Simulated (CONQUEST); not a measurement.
**A series of single points on LaP**

System: LaP (Fm-3m, 4 atoms in the cell).
Method: Kohn-Sham DFT of a periodic cell, PBE, PseudoDojo NC PBE, no spin polarisation (CONQUEST 1.3).

The 7 runs differ only in the geometry, by an even scaling of the cell at fixed fractional positions. The structure derives from an entry of the Crystallography Open Database.

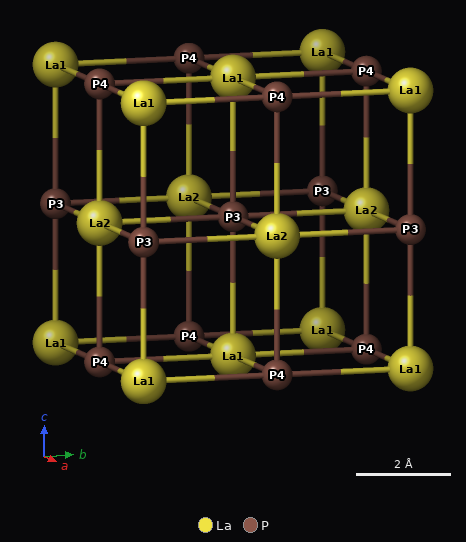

Figure 1. The structure of run 4 (ball-and-stick view of the cell 2 times as large as that of the calculation, set on its symmetry axes, seen slightly off an axis; atoms are numbered from 1 in the order of the input).

**Input of run 4**
```
IO.Title LaP
IO.Coordinates coords.dat
IO.FractionalAtomicCoords T
IO.Iprint 2
IO.Iprint_init 1
General.NumberOfSpecies 2
General.PseudopotentialType hamann
AtomMove.TypeOfRun static
AtomMove.FullStress T
Grid.PointsAlongX 40
Grid.PointsAlongY 40
Grid.PointsAlongZ 60
DM.SolutionMethod diagon
Diag.MPMesh T
Diag.GammaCentred T
Diag.MPMeshX 6
Diag.MPMeshY 6
Diag.MPMeshZ 5
Diag.kT 0.00183747
minE.SCTolerance 1e-6
SC.MaxIters 100
IO.AtomChargeOutput T
%block ChemicalSpeciesLabel
1 138.910 La
2 30.970 P
%endblock
```

Command:
```bash
Conquest
```

Lattice vectors (Å) and fractional positions of run 4:
```
   4.260318    0.000000    0.000000
   0.000000    4.260318    0.000000
   0.000000    0.000000    6.025000
La  0.000000  0.000000  0.000000
La  0.500000  0.500000  0.500000
P   0.000000  0.000000  0.500000
P   0.500000  0.500000  0.000000
```

Run 5 has the same physical settings and fractional positions; its lattice vectors (Å) are:
```
   4.288533    0.000000    0.000000
   0.000000    4.288533    0.000000
   0.000000    0.000000    6.064902
```

**Results, with one run withheld**

| run | volume per atom (Å³) | free energy per atom, from the lowest run given (meV) | pressure (GPa) |
| --- | --- | --- | --- |
| 1 | 25.699 | 55.44 | 7.69 |
| 2 | 26.245 | 31.94 | 6.01 |
| 3 | 26.792 | 15.43 | 3.76 |
| 4 | 27.339 | 5.48 | 2.15 |
| 5 | 27.886 | ? | ? |
| 6 | 28.432 | 0.00 | −0.53 |
| 7 | 28.979 | 4.30 | −1.92 |

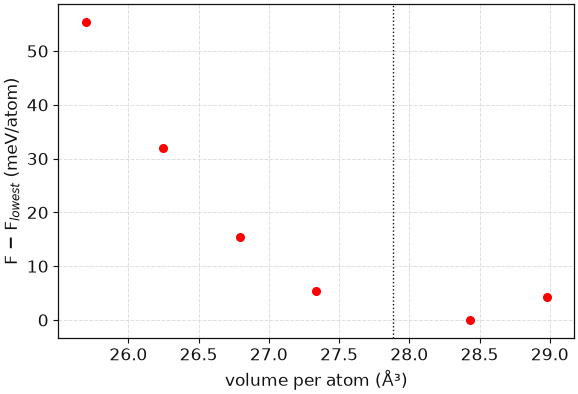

Figure 2. Free energy per atom of the runs given; the dotted line marks run 5.

Estimate the energy of run 5 from the others.

A cubic polynomial in V^(−2/3) (the Birch–Murnaghan form), fitted to the 6 runs given, misses them by at most 0.24 meV per atom. With x = V^(−2/3) − 0.11055 Å⁻², it reads F = 7.2226 + 5956.1 x + 1.2014e+06 x² + 8.5921e+06 x³ (meV per atom). At run 5 it gives 0.34 meV per atom, and the run itself gives 0.46. The slope of the fit gives a pressure −dF/dV of 0.71 GPa there, and the run prints 0.81 GPa. The two needn't agree exactly: the fit is approximate, and the printed stress carries an error of its own. The fit has its minimum at 28.174 Å³ per atom, where V d²F/dV² gives 67 GPa: the bulk modulus at this level, since symmetry fixes the shape and the positions.

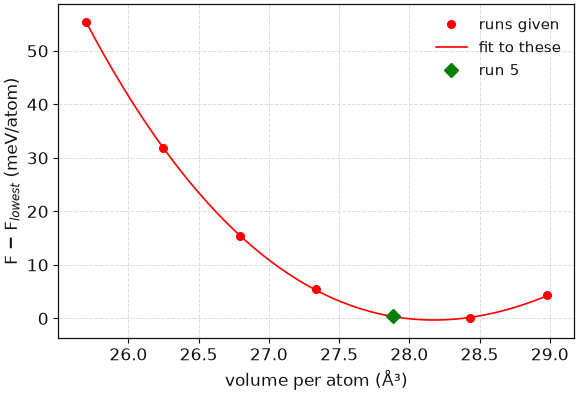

Figure 3. The fit and the withheld run.

**Some lines of the output (run 5)**
```
[...]
          DFT Total Energy                 :       -84.194834875202730 Ha
          Free Energy (E-TS)               :       -84.245080197529816 Ha
          DFT Total Energy                 :       -84.231378459719565 Ha
          Free Energy (E-TS)               :       -84.240560742651041 Ha
          DFT Total Energy                 :       -84.240461789482723 Ha
          Free Energy (E-TS)               :       -84.240727797880552 Ha
          DFT Total Energy                 :       -84.240478442723884 Ha
          Free Energy (E-TS)               :       -84.240723638870961 Ha
          DFT Total Energy                 :       -84.240484029343051 Ha
          Free Energy (E-TS)               :       -84.240723610568381 Ha
          DFT Total Energy                 :       -84.240484045824090 Ha
      | Free Energy as E-TS      =       -84.240723610568381 Ha
      |* DFT total energy        =       -84.240484045824090 Ha
    force: Average pressure:      0.81322934 GPa
```

Notes: With a small basis of atomic orbitals these values can differ much from converged plane-wave results.

Cost: 7 timed runs behind this (PBE equation of state) needed 36 to 44 s of wall time each (median 38 s), on one thread of AMD EPYC 9R45 (Zen 5). The hosts were shared with other jobs, which can slow a run.
